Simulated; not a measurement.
# Calculations on WN2

### Relaxation

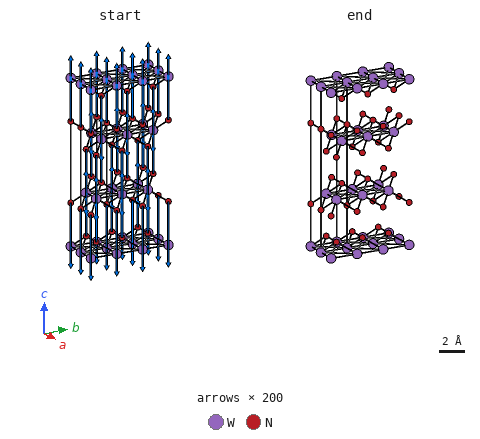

The structure of a crystal of WN2 (set up in R-3m) before (left) and after (right) a relaxation, at one scale. The blue arrows give the displacements (the part carried along by the change of the cell is left out), magnified 200 times.

A ball-and-stick model of the conventional cell (3 times the calculation's cell), repeated 2 × 3 × 1 with one cell outlined, seen slightly off an axis. Lengths and directions refer to the drawn axes.

All numbers below come from DFT PBE+D3(BJ), scalar-relativistic, plane waves, PAW; settings changed.

Input
```yaml
crystal:
  lattice:
    - [1.4844154392, 0.8570276534, 4.5644268183]
    - [-1.4844154392, 0.8570276534, 4.5644268183]
    - [0.0, -1.7140553069, 4.5644268183]
  atoms:
    - { symbol: W, position: [0.0, 0.0, 0.0] }
    - { symbol: "N", position: [0.2581365733, 0.2581365733, 0.2581365733] }
    - { symbol: "N", position: [0.7418634267, 0.7418634267, 0.7418634267] }
basis:
  ecutwfc: 420
kpoints:
  mp_grid: { grid: [15, 15, 15] }
hamiltonian:
  xc: pbe
  dispersion: d3bj
scf:
  occupations: { method: gaussian, width: 0.01 }
  mixing: { preconditioner: local_kerker }
  initial_density: { chi_scale: 0.1 }
output:
  forces: true
  eigenvalues: true
  stress: true
relax:
  adjacent_minimum: "off"
  f_tol: 0.01
  max_steps: 30
  cell: { stress_tol: 0.1, fix: [volume] }
```

Launched with:
```bash
dft run input.yaml --threads 1 --pin off --max-ram 2560MiB --backend cpu --events-out ev --progress --plain --runs-dir out
```

Q: What changed between the two?

A: The largest moves relative to the cell, 0.027 Å, are those of N2 and N3. N3 goes along +c. W stays in place. The drawn cell changes at constant volume: a = b 2.969 → 2.993 Å (+0.8 %), c 13.693 → 13.474 Å (−1.6 %). Near-neighbour distances that change, for instance: W1–W1 2.969 → 2.993 Å, W1–N2 2.000 → 2.017 Å. The space group stays R-3m (No. 166). After 4 accepted moves (6 points after the start) the energy has fallen by 8.1 meV per atom. Largest force component: 0.62 eV/Å at the start, 0.00012 eV/Å at the end. The pressure goes from 11.34 to 4.18 GPa. The SCF was repeated twice at an unchanged geometry on a basis and grid sized afresh for the cell, which shifted the energy by 0.1 meV per atom at most.

### Relaxation

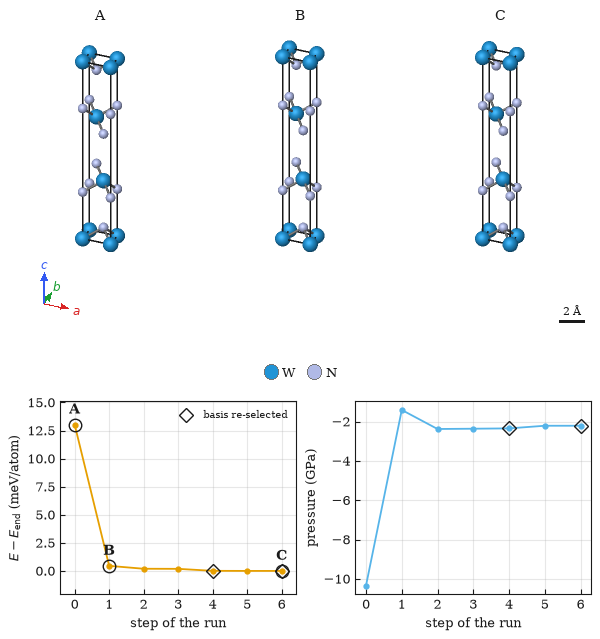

Frames of a relaxation of a crystal of WN$_{2}$ (set up in R-3m), marked on the history of the run. A ball-and-stick model of the conventional cell (3 times the calculation's cell), seen slightly off an axis. Lengths and directions refer to the drawn axes.

Case: volume × 1.10, shape and atoms relaxed.

All numbers below come from DFT PBE+D3(BJ), scalar-relativistic, plane waves, PAW. Set-up: plane-wave cutoff 420 eV; k-point mesh 15 × 15 × 15; occupations gaussian; smearing width 0.01 eV; no spin polarisation; cell relaxed at fixed volume; force threshold 0.01 eV/Å; at most 30 steps.

> Describe the path.

The energy falls by 13.0 meV per atom in 4 accepted moves (6 points after the start). Largest force component: 0.66 eV/Å at the start, under 0.0001 eV/Å at the end. Pressure: −10.34 GPa at the start and −2.21 GPa at the end. At 2 points the geometry stayed and the basis and grid were re-selected for the new cell (energy shift of 0.2 meV per atom at most each time). The largest moves relative to the cell, 0.038 Å, are those of N atoms. W stays in place. The drawn cell changes at constant volume: a = b 3.051 → 3.015 Å (−1.2 %), c 15.171 → 15.535 Å (+2.4 %). Some distances before and after: W–W 3.051 → 3.015 Å, N–W 2.052 → 2.028 Å. The space group stays R-3m (No. 166). Energy changes below include the shifts from bases selected anew. From step 0 to 1: N atoms move most (0.04 Å), energy −12.6 meV per atom. From step 1 to 6: energy −0.5 meV per atom.

| step | E − E(0), meV/atom | largest force component, eV/Å | pressure, GPa | note |
| --- | --- | --- | --- | --- |
| 0 | 0.00 | 0.6628 | -10.34 |  |
| 1 | -12.58 | 0.0261 | -1.41 |  |
| 2 | -12.84 | 0.0135 | -2.38 |  |
| 3 | -12.85 | 0.0004 | -2.36 |  |
| 4 | -13.02 | 0.0013 | -2.35 | same geometry, new basis |
| 5 | -13.03 | 0.0000 | -2.21 |  |
| 6 | -13.03 | 0.0000 | -2.21 | same geometry, new basis |

### A change

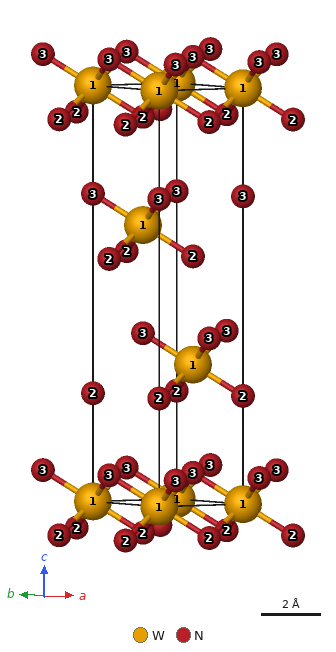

This is solid WN2 (set up in R-3m). A ball-and-stick model of the conventional cell (3 times the calculation's cell), seen from a free direction. Lengths and directions refer to the drawn axes.

Method: DFT PBE+D3(BJ), scalar-relativistic, plane waves, PAW. Set-up: plane-wave cutoff 420 eV; k-point mesh 15 × 15 × 15; occupations gaussian; smearing width 0.01 eV; no spin polarisation.

Change: The volume is changed by +3.0 %. The cell's shape and the atoms are relaxed at that volume.

### What does the calculation give for the changed structure?

The energy rises by 1.3 meV per atom. The pressure goes from 0.0 to −1.2 GPa. Cell: a = b 3.006 → 3.011 Å (+0.2 %), c 14.210 → 14.590 Å (+2.7 %). Volume +3.0 %. The largest moves relative to the cell, 0.028 Å, are those of N2 and N3. N2 goes along +c. W stays in place. The space group stays R-3m (No. 166).

The changed structure in the same view:

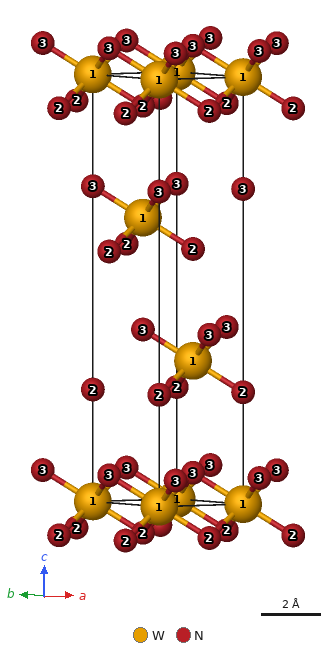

Cost: 4 timed runs behind this (inputs of 3 atoms) took 37 to 49 s of wall time each, on one thread of Intel Xeon 6975P-C (Granite Rapids). Of these: PBE+D3(BJ) cell relaxation, 37 s; PBE+D3(BJ) fixed-volume relaxation (2 runs), 38 to 49 s each. This isn't a like-for-like benchmark. The hosts were shared, so the times are rough. The program was a development build.
